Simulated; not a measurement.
# Rh: single-point calculation

The run: single-point calculation of Rh (Fm-3m, 1 atom in the cell). Method and program: DFT LDA, scalar-relativistic, plane waves, PAW, no spin polarisation.

The structure derives from an entry of the Crystallography Open Database. Figures and captions count atoms from 1; the log counts them from 0 in places.

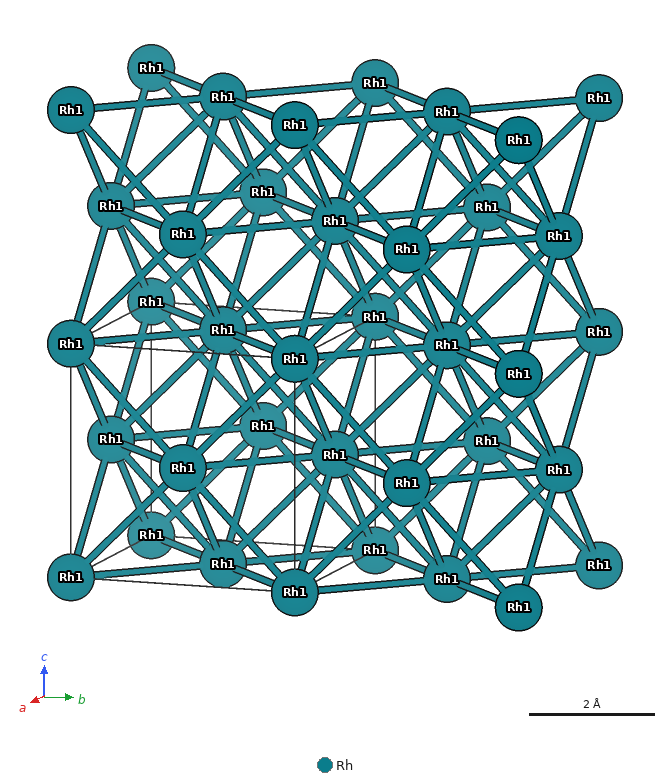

Fig. 1: The structure as given in the input (ball-and-stick view of the cell 4 times as large as that of the calculation, set on its symmetry axes, repeated 1 × 2 × 2, seen slightly off an axis; atoms are numbered from 1 in the order of the input). An atom can appear more than once, as a periodic image.

### Key numbers

```csv
quantity,value
outcome,converged
space group (tolerance 0.01 Å),Fm-3m (225)
electrons treated,17
free energy,−6278.6074 eV
Fermi energy,21.464 eV
gap on the k-point mesh,none (metallic)
pressure,−16.45 GPa
largest force (length of the vector),under 0.001 eV/Å
hardware,"1 thread of Arm Neoverse V1, 24 GiB of memory available, shared host"
wall time,10 s
peak memory,0.31 GiB
```

### Remarks

The cell is under a tension of 16.4 GPa at this level, so it is not at its volume of zero pressure.

### Input
```yaml
crystal:
  lattice:
    - [0.0, 1.9149890286, 1.9149890286]
    - [1.9149890286, 0.0, 1.9149890286]
    - [1.9149890286, 1.9149890286, 0.0]
  atoms:
    - { symbol: Rh, position: [0.0, 0.0, 0.0] }
basis:
  ecutwfc: 420
kpoints:
  mp_grid: { grid: [18, 18, 18] }
  band_path:
    path:
      - [[0.0, 0.0, 0.0], [0.5, 0.0, 0.5], [0.625, 0.25, 0.625]]
      - [[0.375, 0.375, 0.75], [0.0, 0.0, 0.0], [0.5, 0.5, 0.5], [0.5, 0.25, 0.75], [0.5, 0.0, 0.5]]
    npoints: 14
hamiltonian:
  xc: lda
scf:
  occupations: { method: gaussian, width: 0.1 }
  n_extra_bands: 6
output:
  forces: true
  stress: true
  eigenvalues: true
  populations: true
  dos: { projected: true, de: 0.02, nscf_kmesh: { grid: [27, 27, 27] } }
  bader: true
  write_density: true
  write_potential: true
  elf: true
  volumetric_format: npy
```

Launch command:
```bash
dft run input.yaml --threads 1 --pin off --max-ram 2560MiB --backend cpu --events-out ev --progress --plain --runs-dir out
```

### Log
```
scf.n_extra_bands = 6 over 9 filled bands (N_el = 17.0): the run solves 15 bands
Engine: dft, aarch64-unknown-linux-gnu
Pseudopotentials: kind: paw
Pseudopotential: Rh, paw, valence charge 17, recommended cutoff 420 eV (normal), Rh.paw
Functional definition: SPW92
  exchange = slater_x
  correlation = pw_c
Crystal: 1 atoms, lattice volume = 14.045 Å³
Basis set: ecut = 420 eV, 283 PW (Γ)
Bands: 15, of which v1, the nominal top of the filled ones, is band 9 counted from 1 (8 counted from 0)
Symmetry: 48 space group operations
Space group: Fm-3m (ITA 225), of the structure as read, at distance tolerance 2.4e-5 Å
k-points: 195 of 5832
Non-local potential: Rh, projectors of the file, l = 0: 3, l = 1: 2, l = 2: 2, l = 3: 1
PAW form: soft (Blöchl's): semilocal exchange-correlation on the pseudo side does not see the compensation charge
PAW frozen core: Rh, regenerated for the run's functional, and the local potential with it (the file was generated under x = pbe(κ = 0.804, μ = 0.2195149727645171), c = pbe(β = 0.06672455060314922))
PAW one-centre angular grid: Rh, 590 points (default); XC on 64 Gauss nodes
Initial density: superposition of atomic densities (neutral atoms: chi_scale 0, normalization atom), corrected by the library's trained network
Initial wavefunctions: pseudopotential atomic-orbital guess
Functional: x = slater, c = lda
SCF iter   1: F=—  HF=-6278.610732 eV  |F-HF|=—  |Δ(HF+E_count)|=         —  Δρ=1.10e-2  dr2=1.07e-2  ethr=1.77e-3  ⟨swp⟩=4.9  Hψ=15452  notcnv=0  defer=28
preconditioner: auto → none  [metal: Δε(μ)=0.007 eV  Ē_g=17.770 eV  σ=0.100 eV  W_gap=0.04  n_scr=0 (ndim 8)  ℏωp=29.7 eV  f_vac=0.000  D(μ)=1.39/eV (n_scr^D=14)]
SCF iter   2: F=—  HF=-6278.607791 eV  |F-HF|=—  |Δ(HF+E_count)|=   2.94e-3  Δρ=5.03e-3  dr2=1.45e-3  ethr=6.30e-5  ⟨swp⟩=2.5  Hψ=5489  notcnv=0  defer=88
SCF iter   3: F=—  HF=-6278.607416 eV  |F-HF|=—  |Δ(HF+E_count)|=   3.75e-4  Δρ=2.45e-3  dr2=1.53e-4  ethr=8.50e-6  ⟨swp⟩=2.7  Hψ=4142  notcnv=0  defer=88
SCF iter   4: F=—  HF=-6278.607384 eV  |F-HF|=—  |Δ(HF+E_count)|=   3.21e-5  Δρ=1.23e-4  dr2=6.47e-7  ethr=8.97e-7  ⟨swp⟩=2.0  Hψ=2850  notcnv=0  defer=88
SCF iter   5: F=—  HF=-6278.607385 eV  |F-HF|=—  |Δ(HF+E_count)|=   3.98e-7  Δρ=5.51e-5  dr2=1.36e-7  ethr=3.80e-9  ⟨swp⟩=2.4  Hψ=3750  notcnv=0  defer=88
SCF iter   6: F=-6278.607385 eV  HF=-6278.607385 eV  |F-HF|=2.73e-9  |Δ(HF+E_count)|=   4.70e-8  Δρ=9.67e-6  dr2=4.16e-9  ethr=5.88e-10  ⟨swp⟩=10.8  Hψ=16556  notcnv=0
SCF 1 converged in 6 iterations: F = -6278.607385 eV  dr2 = 4.16e-9
  greatest PAW one-centre occupation: 1.000 electrons in one spin orbital (limit 2), on the Rh atom at site 0 (counted from 0), in its partial waves of l = 0
```

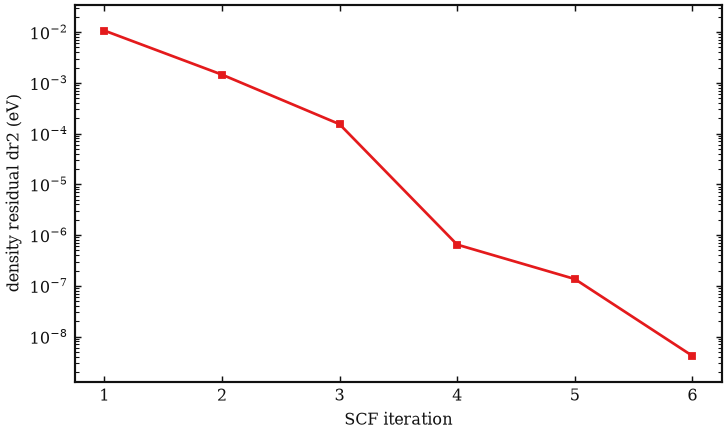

Fig. 2: Convergence of the self-consistent field: density residual dr2 against the SCF iteration. The residual falls at every step.

```
NSCF: frozen V_eff on 86 k-points
NSCF: frozen V_eff on 560 k-points
SCF converged after 6 iterations
Free energy (F): -6278.607385 eV
Harris-Foulkes:  -6278.607385 eV  (|F-HF|=2.73e-9)
Internal energy: -6278.600344 eV  (E = F + TS)
E sigma→0 (E₀):  -6278.603864 eV
Entropy (-TS):   -0.007040 eV (-7.040 meV/atom)
Fermi energy:    21.464267 eV
--- Per-component energies (eV) ---
  E_band       = -99.191994
  E_kinetic    = 572.479950
  E_local      = -1593.761329  (includes V_loc(G=0)·N_el)
  E_nonlocal   = 360.165644
  E_hartree    = 556.776711
  E_xc         = -220.298018
  E_vxc        = -277.740909  (∫ρ·V_xc dr)
  E_paw        = -3463.724734  (= ΣΔE_a)
  E_vpaw       = -273.891922  (= ΣTr[D̂ρ^β])
  E_aug_tail   = 0.000772  (compensation charges beyond the density's cutoff)
  E_ewald      = -2490.861824
  E_core_change = 0.622482  (= ΣΔE_core)
  E_smearing   = -0.007040  (= −TS)
  E_closure    = -0.000000  (closes the sum)
  Σ components = -6278.607385   (vs F -6278.607385, Δ=0.00e0)
--- Forces (eV/Å), atoms counted from 1 ---
  atom   1  Rh    -0.00000000     0.00000000    -0.00000000
  max |Σ_I F_I| component: 8.22e-32 eV/Å
--- Stress (GPa, compression-positive) ---
      -16.447330      -0.000000      -0.000000
       -0.000000     -16.447330      -0.000000
        0.000000      -0.000000     -16.447330
  P = ⅓ Tr σ = -16.4473 GPa (-164.473 kbar)
--- Band table (eV; the first three rows and the last of 195) ---
  k-point 0: bands = ["-57.2163", "-24.7688", "-24.7688", "-24.7688", "13.5593", "18.4473", "18.4473", "18.4473", "20.4997", "20.4997", "37.2680", "42.4306", "42.4306", "42.4306", "48.3772"]
  k-point 1: bands = ["-57.2132", "-24.7902", "-24.7717", "-24.7717", "13.6816", "18.3939", "18.4952", "18.4952", "20.4732", "20.4732", "37.4404", "41.7880", "42.6050", "42.6050", "49.0662"]
  k-point 2: bands = ["-57.2043", "-24.8515", "-24.7801", "-24.7801", "14.0333", "18.2600", "18.6204", "18.6204", "20.4163", "20.4163", "37.8998", "40.4137", "43.1126", "43.1126", "49.4354"]
  k-point 194: bands = ["-57.0785", "-25.2556", "-25.1871", "-25.0286", "16.5314", "17.3186", "18.2124", "20.3635", "22.4122", "30.1064", "31.5689", "32.3490", "33.9378", "46.0452", "47.2867"]
--- Löwdin populations: 1 site ---
  site symbol       q [e]
     0     Rh     16.8938
  spilling = 0.006247 (of n_electrons = 17.000000)
--- Bader charges: 1 site ---
  site symbol  charge [e]  shift [e]
     0     Rh      0.0000     0.0000
  estimated error of the sums over rays = 6.1e-7 e
```

### File populations.tsv
```
# site	symbol	l	j	q
# orbitals = lowdin
# n_electrons = 17.000000
# spilling = 0.006247
0	Rh	0_4S	-	1.987993
0	Rh	0_5S	-	0.789207
0	Rh	1_4P	-	5.994558
0	Rh	2_4D	-	8.122036
```

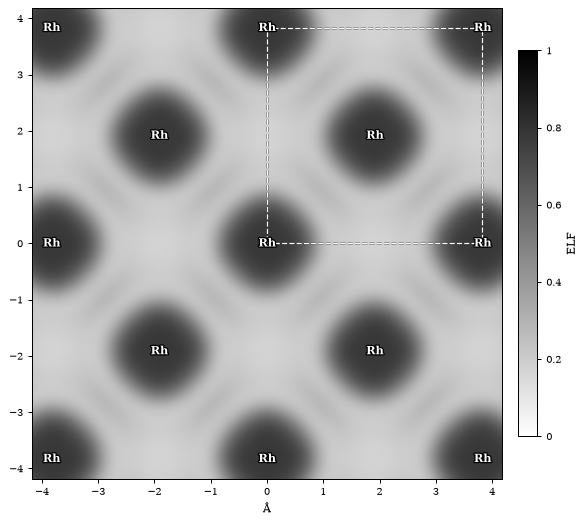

Fig. 3: Electron localisation function on the (010) plane of the conventional cell. Rh–Rh (2.71 Å): the ELF is about 0.25 at the midpoint (no localised pair between them). The strong features right at Rh lie inside the PAW spheres (semicore, d or f shells) and say nothing about bonding. The fields are those of the smooth PAW valence density.

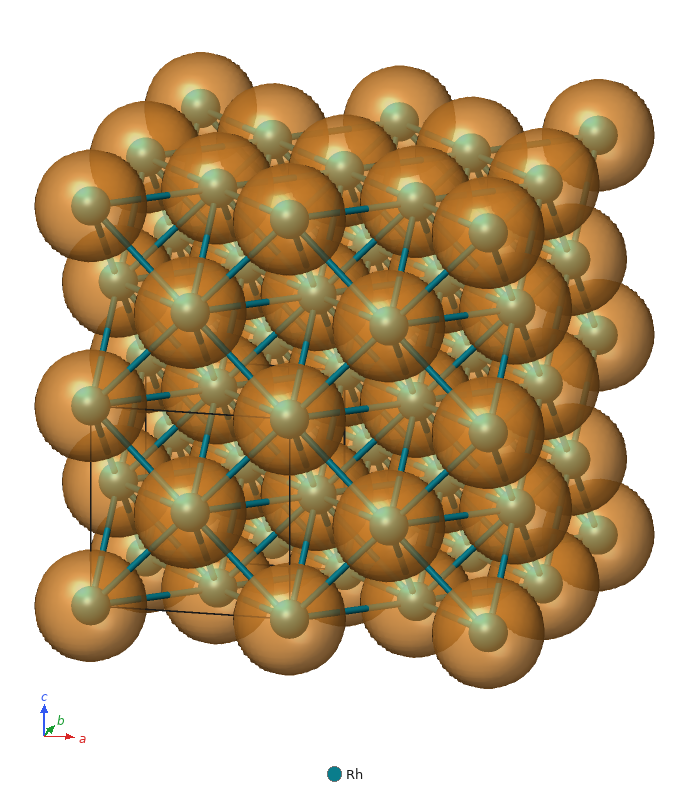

Fig. 4: Isosurface of the valence electron density at 0.6 e/Å³ (orange), seen slightly off an axis. Sticks mark near contacts. The outline is the cell set on symmetry axes. At this value the density breaks into separate islands; it holds about 80 % of the electrons treated as valence (semicore included). It is pinched off along the Rh–Rh (2.71 Å) contacts. On the grid the lowest density along these lines, outside the cores, is 0.35 e/Å³ (Rh–Rh, 2.71 Å).
